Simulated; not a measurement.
Mg: several calculations on one system

**1. Relaxation**

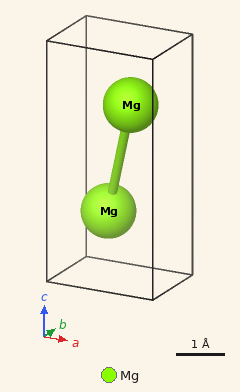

Starting structure of crystalline Mg (set up in P6_3/mmc). The picture is a ball-and-stick view of the cell of the calculation, seen slightly off an axis.

Computed with DFT r2SCAN, scalar-relativistic, plane waves, PAW.

Input file:
```yaml
crystal:
  lattice:
    - [3.17202329, 0.0, 0.0]
    - [-1.58601164, 2.74705275, 0.0]
    - [0.0, 0.0, 5.1412049]
  atoms:
    - { symbol: Mg, position: [0.33333333, 0.66666667, 0.25] }
    - { symbol: Mg, position: [0.66666667, 0.33333333, 0.75] }
basis:
  ecutwfc: 500
kpoints:
  mp_grid: { grid: [18, 18, 8] }
hamiltonian:
  xc: r2scan
scf:
  occupations: { method: gaussian, width: 0.1 }
output:
  forces: true
  stress: true
  eigenvalues: true
relax:
  adjacent_minimum: "off"
  f_tol: 0.005
  max_steps: 80
  cell: { stress_tol: 0.05 }
```

Command:
```bash
dft run input.yaml --threads 8 --pin off --max-ram 20480MiB --backend cpu --events-out ev --progress --plain --runs-dir out
```

Q: What does the optimiser find from here?

A: The atoms keep their places relative to the cell (all moves are under 0.005 Å). The drawn cell changes as follows: a = b 3.172 → 3.190 Å (+0.6 %), c 5.141 → 5.118 Å (−0.4 %); the volume changes by +0.7 %. Among the contacts that change: Mg1–Mg1 3.172 → 3.190 Å. The space group stays P6_3/mmc (No. 194). After 2 accepted moves (3 points after the start) the energy has fallen by 0.5 meV per atom. All forces vanish by symmetry, so only the cell relaxes. The pressure goes from 0.28 to 0.00 GPa. The SCF was repeated once at an unchanged geometry on a basis and grid sized afresh for the cell, which shifted the energy by less than 0.05 meV per atom at most.

**2. Relaxation**

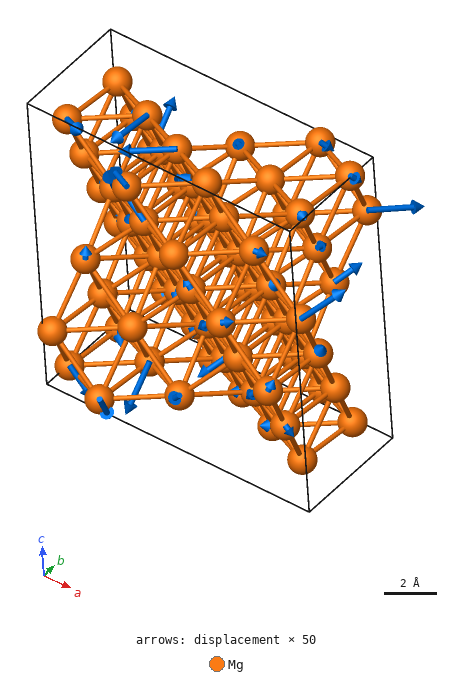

A relaxation of a defect cell of composition Mg. The starting structure is drawn; blue arrows show the displacements, 50 times their true length.

Style: ball-and-stick. Shown: the cell of the calculation, slightly off an axis.

Case: Mg vacancy (site c), charge +0, atoms relaxed at the host's cell.

Level of theory: DFT PBE, scalar-relativistic, plane waves, PAW. (plane-wave cutoff 420 eV; k-point mesh 3 × 3 × 3; occupations gaussian; smearing width 0.1 eV; no spin polarisation; atoms relaxed in a fixed cell; force threshold 0.025 eV/Å; at most 45 steps)

Question: What did the optimiser do to the structure, and how much energy did it gain?

Answer: The largest moves, 0.048 Å, are those of Mg atoms. The cell doesn't change. Among the contacts that change: Mg–Mg 3.209 → 3.162 Å, Mg–Mg 3.171 → 3.131 Å, Mg–Mg 3.171 → 3.198 Å, Mg–Mg 3.209 → 3.230 Å. After 1 geometry step the energy has fallen by 31.2 meV per cell of the calculation. The largest force component goes from 0.091 to 0.0082 eV/Å.

**3. Defect**

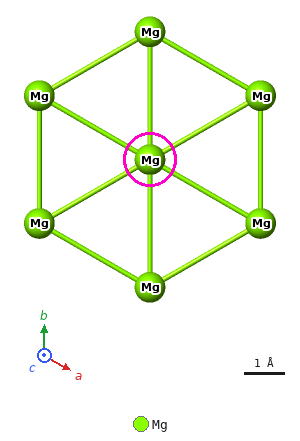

Perfect Mg. Style: ball-and-stick. Shown: the atoms within 5.4 Å of one point, in a slice 3.4 Å thick across the line of sight, along the c axis.

Level of theory: DFT PBE, scalar-relativistic, plane waves, PAW. (plane-wave cutoff 420 eV; k-point mesh 3 × 3 × 3; occupations gaussian; smearing width 0.1 eV; no spin polarisation) The cell is small and the k-mesh coarse, so the numbers are rough. The axes drawn are those of the host's conventional cell.

A magnesium atom is taken out (a vacancy) at the ringed place, in charge state 0. The supercell has 72 sites, and the atoms are relaxed at the host's cell.

> How do the neighbours respond?

Around the empty Mg site the host had 12 Mg at 3.17 to 3.21 Å; after relaxation the nearest atoms are 12 Mg at 3.12 to 3.18 Å. Of the host's atoms, a magnesium atom moves furthest from its site, by 0.05 Å. Relaxing the atoms from the host's sites lowers the energy by 0.03 eV. At a tolerance of 0.02 Å the relaxed supercell has space group R3m.

The relaxed defect, seen from the same direction:

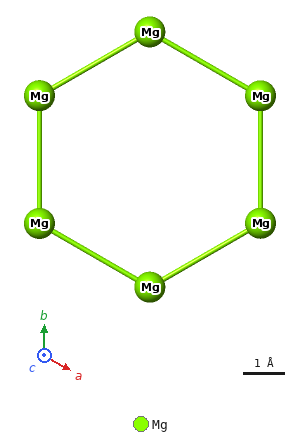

Wall times, where recorded: r2SCAN cell relaxation (2 atoms), 9.7 s; PBE single point (72 atoms), 2.8 min; PBE relaxation (71 atoms), 4.4 min. They ran on 8 threads of Intel Xeon at 2.1 GHz (Emerald Rapids). Each time covers all that its run computed. The machines were shared, so the times are rough. The program was a development build.
